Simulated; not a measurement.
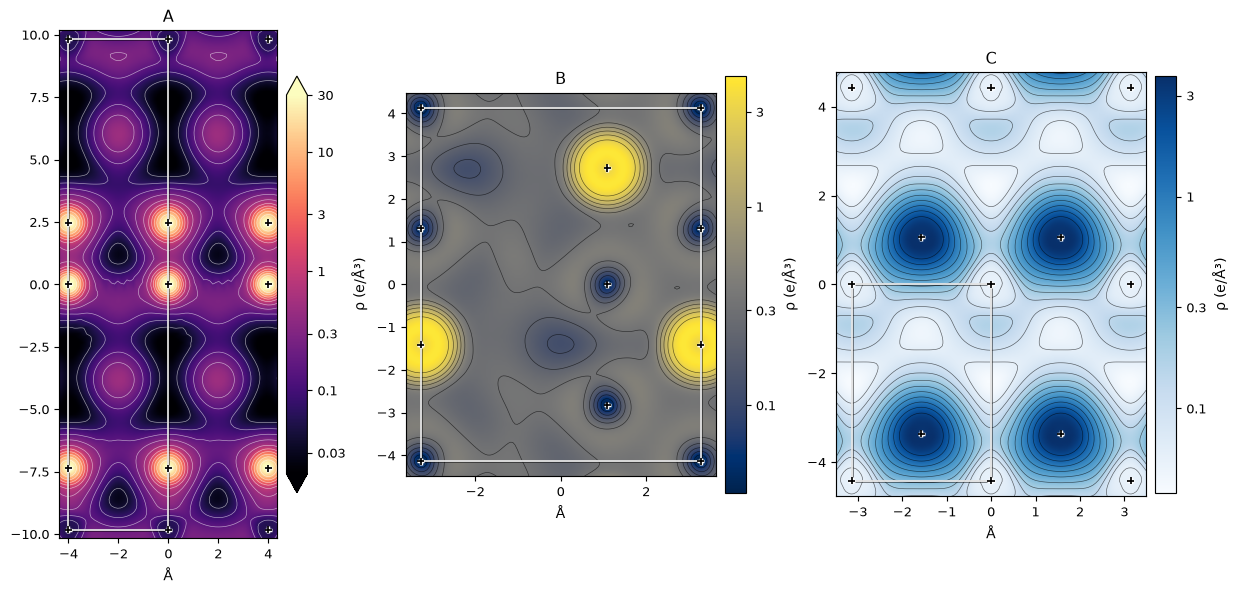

The valence electron density of 3 systems, each on a plane through atoms (crosses mark nuclei in the plane).

Computed with DFT r2SCAN, scalar-relativistic, plane waves, PAW.

System 1: TaSi$_{2}$, the (110) plane of the conventional cell. Space group P6₄22; computed without spin polarisation.

```xyz
9
Lattice="4.7800 0.0000 0.0000 -2.3900 4.1396 0.0000 0.0000 0.0000 6.5548" Properties=species:S:1:pos:R:3 pbc="T T T"
Ta    2.3900    0.0000    0.0000
Ta    1.1950    2.0698    4.3699
Ta   -1.1950    2.0698    2.1849
Si    0.0000    1.3104    0.0000
Si    3.6452    0.6552    4.3699
Si    1.2551    3.4844    2.1849
Si    2.3900    2.8292    0.0000
Si   -1.2552    3.4844    4.3699
Si    1.1348    0.6552    2.1849
```

System 2: AlGaAs$_{2}$, the (010) plane of the conventional cell. Space group R3m; a cell that goes back to a database of computed crystals (as listed there, or changed since), not necessarily the ambient phase.

```
Al Ga As
1.0
     4.01181    0.00000    0.00000
    -2.00591    3.47433    0.00000
     0.00000    0.00000   19.65075
Al Ga As
3 3 6
Direct
  0.66667 0.33333 0.33303
  0.33333 0.66667 0.66637
  0.00000 0.00000 0.99970
  0.33333 0.66667 0.16688
  0.00000 0.00000 0.50021
  0.66667 0.33333 0.83354
  0.00000 0.00000 0.12486
  0.66667 0.33333 0.45820
  0.33333 0.66667 0.79153
  0.33333 0.66667 0.29190
  0.00000 0.00000 0.62523
  0.66667 0.33333 0.95856
```

System 3: AlGaN$_{2}$, the (100) plane of the conventional cell. Space group P-4m2; a cell that goes back to a database of computed crystals (as listed there, or changed since), not necessarily the ambient phase.

```
Al Ga N
1.0
     3.13853    0.00000    0.00000
     0.00000    3.13853    0.00000
     0.00000    0.00000    4.42236
Al Ga N
1 1 2
Direct
  0.50000 0.50000 0.50000
  0.00000 0.00000 0.00000
  0.50000 0.00000 0.73908
  0.00000 0.50000 0.26092
```

Q: Which map belongs to which system?

A: Panel A is system 2, AlGaAs$_{2}$: the plane holds Al, Ga and As. Al–As (2.46 Å): ρ is about 0.49 e/Å³ halfway. Panel B is system 1, TaSi$_{2}$: the plane holds Ta and Si. Si–Si (2.55 Å): the density is about 0.39 e/Å³ at the midpoint. Panel C is system 3, AlGaN$_{2}$: the plane holds Al and N. Al–N (1.89 Å): ρ is about 0.7 e/Å³ halfway.

Wall time of the runs: r2SCAN single point (4 atoms), 7.3 s on one thread; r2SCAN cell relaxation (2 runs, 4 to 9 atoms), 2.3 to 9.1 min each on 1 to 2 threads. They ran on various AMD EPYC and Intel Xeon processors. Launch command of the longest: `dft run input.yaml --threads 2 --pin off --max-ram 5120MiB --backend cpu --events-out ev --progress --plain --runs-dir out`. This isn't a like-for-like benchmark. The hosts were shared with other jobs. The program was a development build.
